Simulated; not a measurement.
# Calculations on ZrSeS

Part 1: Relaxation

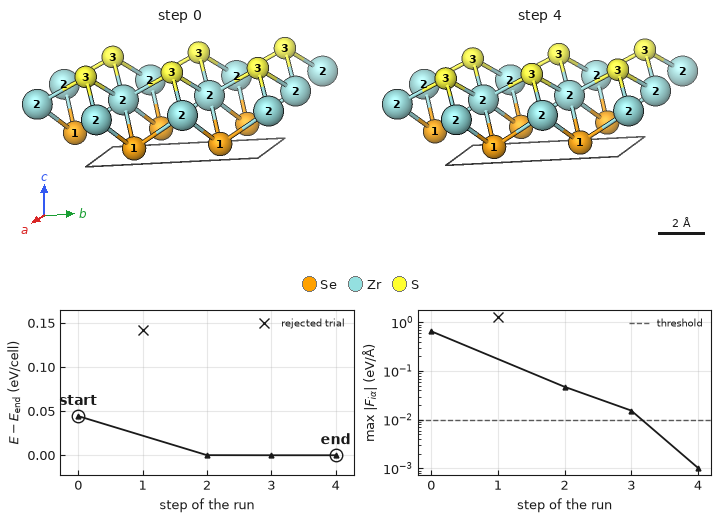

First and last geometry of a relaxation of a slab of composition ZrSeS, with the history of the run. A ball-and-stick model of the 1 × 2 repeat of the cell, outlined in the plane, without the vacuum, seen slightly off an axis.

Case: biaxial strain +0.040, atoms relaxed.

These are results of DFT PBE+D3(BJ), scalar-relativistic, plane waves, PAW, not measurements. (plane-wave cutoff 420 eV; k-point mesh 12 × 12 × 1; occupations gaussian; smearing width 0.02 eV; no spin polarisation; atoms relaxed in a fixed cell; force threshold 0.01 eV/Å; at most 40 steps)

Read the history and describe the run.

Answer. It converged. The largest move relative to the layer's centre is that of S3, 0.072 Å along the normal (−c). By element the largest moves are S 0.072 Å, Se 0.067 Å, Zr 0.004 Å. The lattice vectors keep their values. Among the contacts that change: Zr2–S3 2.627 → 2.587 Å, Se1–Zr2 2.767 → 2.730 Å. The energy falls by 44.4 meV per cell of the calculation in 3 accepted moves (4 points after the start). The largest force component goes from 0.66 to 0.001 eV/Å. The line search rejected the trial step at point 1 of the run, counted from 0.

Part 2: Relaxation

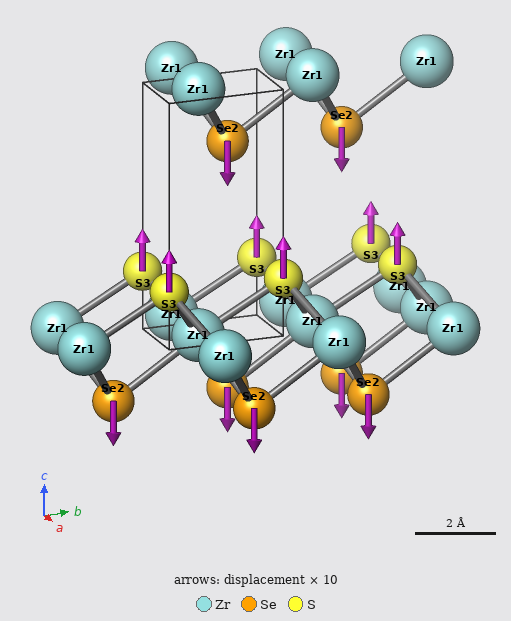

A relaxation of solid ZrSeS (set up in P3m1). The starting structure is drawn; purple arrows show the displacements (the part carried along by the change of the cell is left out), 10 times their true length.

Style: ball-and-stick. Shown: the cell of the calculation, repeated 1 × 2 × 1 with one cell outlined, slightly off an axis.

These are results of an electronic-structure code, DFT PBE+D3(BJ), scalar-relativistic, plane waves, PAW, not measurements. (plane-wave cutoff 420 eV; k-point mesh 9 × 9 × 6; occupations gaussian; smearing width 0.02 eV; no spin polarisation; cell and atoms relaxed; force threshold 0.005 eV/Å; at most 80 steps)

Q: Describe the change and its energy.

A: The atom that moves furthest relative to the cell is Se2 (0.11 Å along −c). Largest moves by element: Se 0.11 Å, S 0.11 Å, Zr 0.01 Å. Cell: a = b 3.750 → 3.687 Å (−1.7 %), c 6.235 → 5.886 Å (−5.6 %). Volume −8.8 %. Near-neighbour distances that change, for instance: Zr1–S3 2.568 → 2.551 Å, Zr1–Se2 2.701 → 2.691 Å. The space group stays P3m1 (No. 156). Over 4 accepted moves (7 points after the start) the energy falls by 49.2 meV per cell of the calculation. Largest force component: 0.15 eV/Å at the start, 0.00072 eV/Å at the end. Pressure: −1.82 GPa at the start and 0.00 GPa at the end. The line search rejected the trial steps at points 1, 4 of the run, counted from 0. The SCF was repeated once at an unchanged geometry on a basis and grid sized afresh for the cell, which shifted the energy by 0.5 meV per cell of the calculation at most. The run took of the order of 50 core-seconds on a shared host.

Part 3: Series

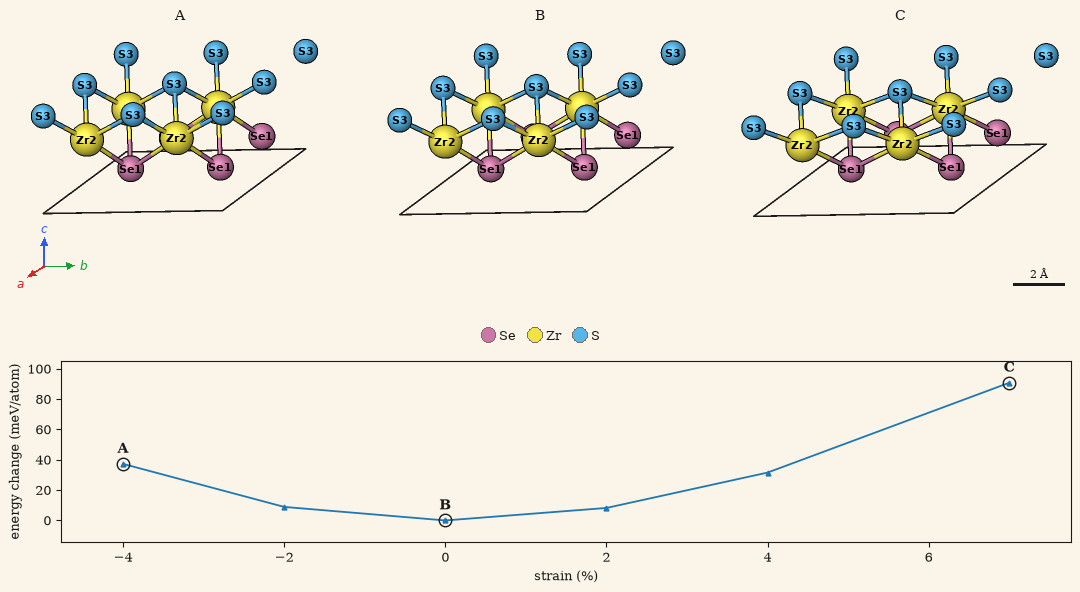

Members of a series of calculations on a slab of composition ZrSeS (cut from the P3m1 phase), marked on the first curve. Style: ball-and-stick. Shown: the 2 × 2 repeat of the cell, outlined in the plane, without the vacuum, from a free direction.

These are results of DFT PBE+D3(BJ), scalar-relativistic, plane waves, PAW, not measurements. (plane-wave cutoff 420 eV; k-point mesh 12 × 12 × 1; occupations gaussian; smearing width 0.02 eV; no spin polarisation)

**Describe the series.**

A sheet under strain in its plane, biaxially. A (strain −4.0 %): energy change 37.3 meV/atom. B (strain 0.0 %): energy change 0.0 meV/atom. C (strain 7.0 %): energy change 90.8 meV/atom. The rest compares A with C. In the plane the drawn cell goes a 7.106 → 7.920 Å (+11.5 %), b 7.106 → 7.920 Å (+11.5 %). Among the bonded contacts that change: S–Zr 2.525 → 2.613 Å, Se–Zr 2.670 → 2.754 Å.
